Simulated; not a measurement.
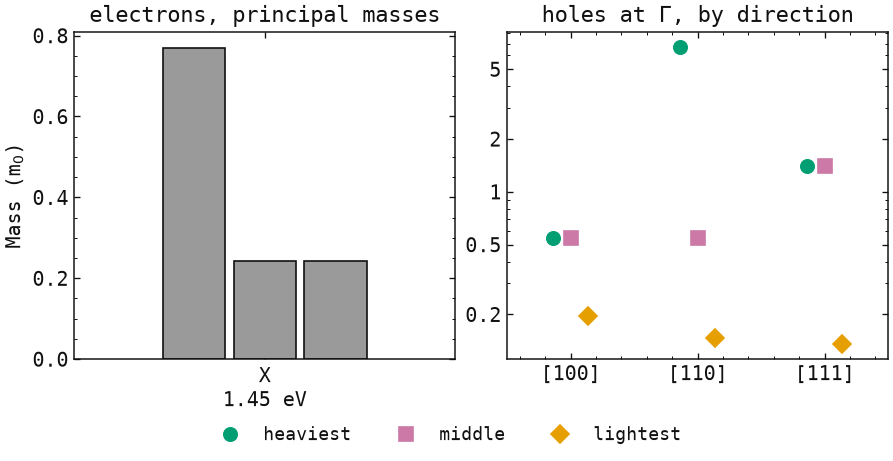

Effective masses at the band extrema of zincblende AlP, space group F-43m (No. 216), 2 atoms in the primitive cell, in a cell relaxed beforehand (cubic a = 5.470 Å), in units of the free-electron mass, from finite differences of the levels. Left, the three principal masses of each conduction valley, with its energy above the valence top; right, the masses of the bands that meet at the valence top.

Level of theory: PBEsol, all-electron LAPW, no spin polarisation, no spin-orbit coupling, 8×8×8 k mesh.

What are the masses of the lowest valley?

It lies at X, 1.45 eV above the valence top, with one mass of 0.771 and two of 0.243. Its 3 equivalent valleys give a density-of-states mass N^(2/3) (m1 m2 m3)^(1/3) = 0.742, and averaged over them a conductivity mass 3/(1/m1 + 1/m2 + 1/m3) = 0.314.

How do the hole masses depend on direction?

Along [100] 0.543, 0.543 and 0.195; along [110] 6.71, 0.543 and 0.146; along [111] 1.4, 1.4 and 0.135.

LDA, GGA and most meta-GGA functionals understate gaps. Without spin-orbit coupling the bands that meet at the top aren't the heavy and light holes of experiment. An understated gap makes light masses too light.

Cost: a run of the calculation behind this (2 atoms in its input) took 4.5 s of wall time on one thread of Arm Neoverse V2, with a peak memory of 0.22 GiB. Launch command: `dft run input.yaml --threads 1 --pin off --max-ram 3072MiB --backend cpu --events-out ev --progress --plain --runs-dir out`. The host was shared, so the time is rough. The program was a development build.
